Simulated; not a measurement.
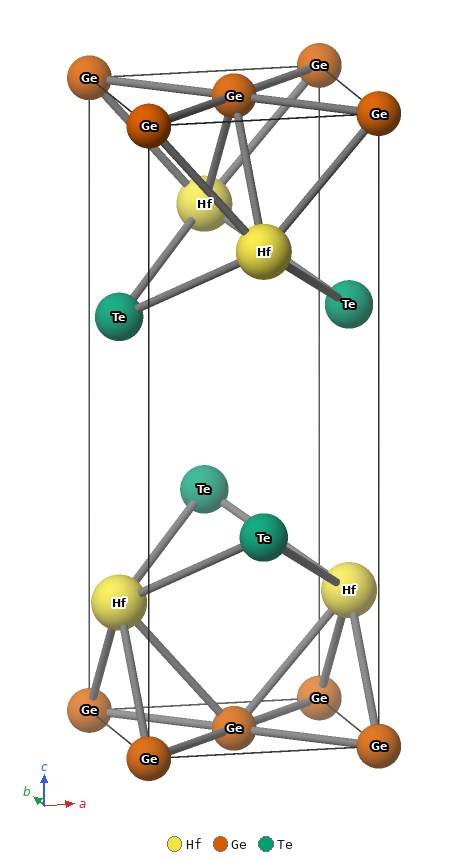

Figure: ball-and-stick view slightly off an axis. Thin lines show the conventional unit cell, with boundary atoms drawn in all their periodic places. Cell: a = 3.73 Å, b = 3.73 Å, c = 10.18 Å, α = 90.00°, β = 90.00°, γ = 90.00°.

Provenance: a structure as deposited in the Crystallography Open Database. Earlier steps of the study, as a rule a relaxation of our own, may have changed the cell and positions, so they can lie some per cent off the listed ones. It was the input of a calculation with the program.

> Describe the arrangement of the atoms.

The material is HfGeTe. It is primitive tetragonal, space group P4/nmm (No. 129). The prototype is PbFCl type. Cell content 2 Hf, 2 Ge, 2 Te; Z = 2. About every Hf there are four Ge and four Te (about 2.8 Å to Ge, 3.0 Å to Te). Each Ge has four Hf and four Ge (about 2.8 Å to Hf, 2.6 Å to Ge). Te bonds to four Hf at about 3.0 Å. Some metal-metal contacts may not be counted. The contacts within bonding distance build HfGeTe layers parallel to (001).

Calculation details: unnamed code, DFT r2SCAN, scalar-relativistic, plane waves, PAW; E_cut = 500 eV, k-mesh 10×10×4, Gaussian smearing of 0.1 eV, no spin polarisation.

> What is the band gap, if any?

No gap: in this calculation bands cross the Fermi level.

> List the Bader charges.

Hf +1.67 e; Ge -0.69 e; Te -0.98 e.

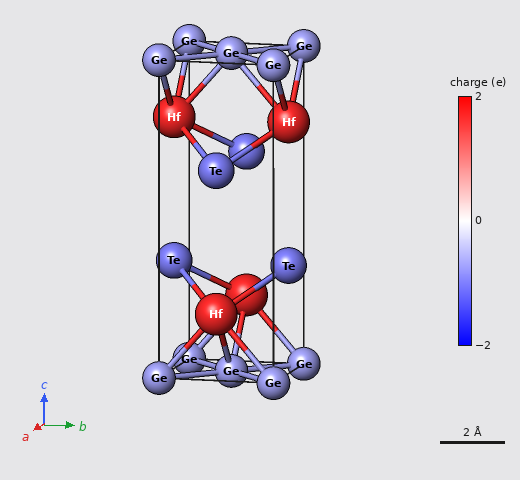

The atoms coloured by those charges. The run's cell of 6 atoms is drawn.

> Is this the optimised geometry for these settings?

Yes. All forces vanish to within 0.01 eV/Å. The pressure is 0.0 GPa, close to zero.

Cost: the r2SCAN single point behind this (6 atoms in its input) took 4.8 min (wall time) on one thread of Arm Neoverse V2, with a peak memory of 1.4 GiB. Launch command: `dft run input.yaml --threads 1 --pin off --max-ram 2560MiB --backend cpu --events-out ev --progress --plain --runs-dir out`. The host was shared, and the program was a development build.
